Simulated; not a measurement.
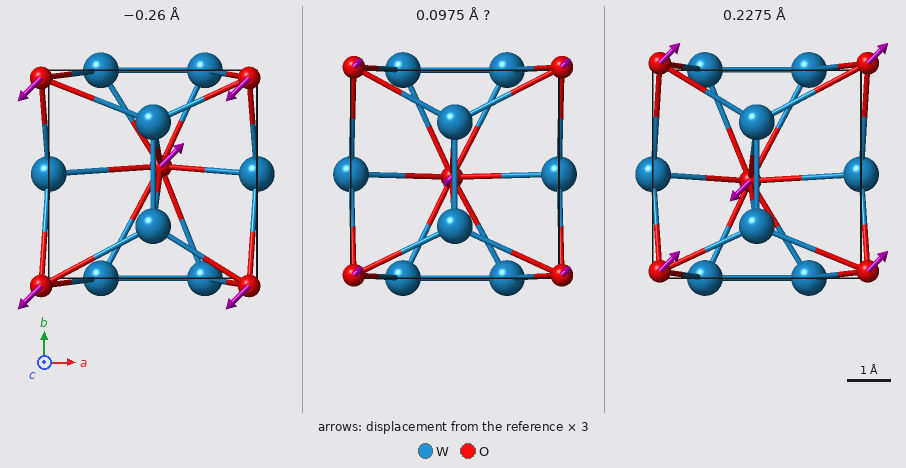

Solid W₃O (Pm-3n): a normal mode at the zone centre (one arbitrary combination within a set of 3 degenerate modes) is frozen in with the cell fixed, the amplitude being the largest displacement of an atom. A ball-and-stick model of the cell of the calculation, seen along the c axis. Purple arrows: displacements from the reference.

These are results of DFT PBE, scalar-relativistic, plane waves, PAW, not measurements. Set-up: plane-wave cutoff 420 eV; k-point mesh 8 × 8 × 8; occupations gaussian; smearing width 0.15 eV; no spin polarisation. Energies (free energies at the smearing named) are counted from the relaxed crystal.

```csv
largest displacement (Å),energy change (meV/cell)
−0.2600,−330
−0.1300,−84
0.0000,0
0.0325,−5
0.0650,−21
0.0975,?
0.1625,−131
0.1950,−188
0.2275,−254
```

Fill in the missing row.

A straight line between the two neighbours gives −58 meV/cell. A cubic through the four nearest rows (0.0325, 0.0650, 0.1625, 0.1950) gives, with Lagrange weights, (−0.3000)(−5) + (1.0000)(−21) + (0.5000)(−131) + (−0.2000)(−188) = −47 meV/cell. The calculation gives −48 meV/cell, so the cubic is 1 meV/cell too high and the straight line 10 meV/cell too low, as the curve bends downwards here.

The whole profile:

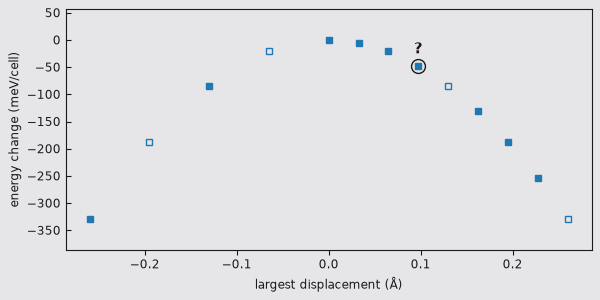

Wall times, where recorded: PBE single point (9 runs, 8 atoms), 20 to 72 s each; PBE phonon run, 3.2 min. They ran on 2 threads of AMD EPYC (Zen 3) or Intel Xeon at 2.5 GHz (Skylake/Cascade Lake). Launch command: `dft run input.yaml --threads 2 --pin off --max-ram 5120MiB --backend cpu --events-out ev --progress --plain --runs-dir out`. Each time covers all that its run computed. The hosts were shared, and the program was a development build.
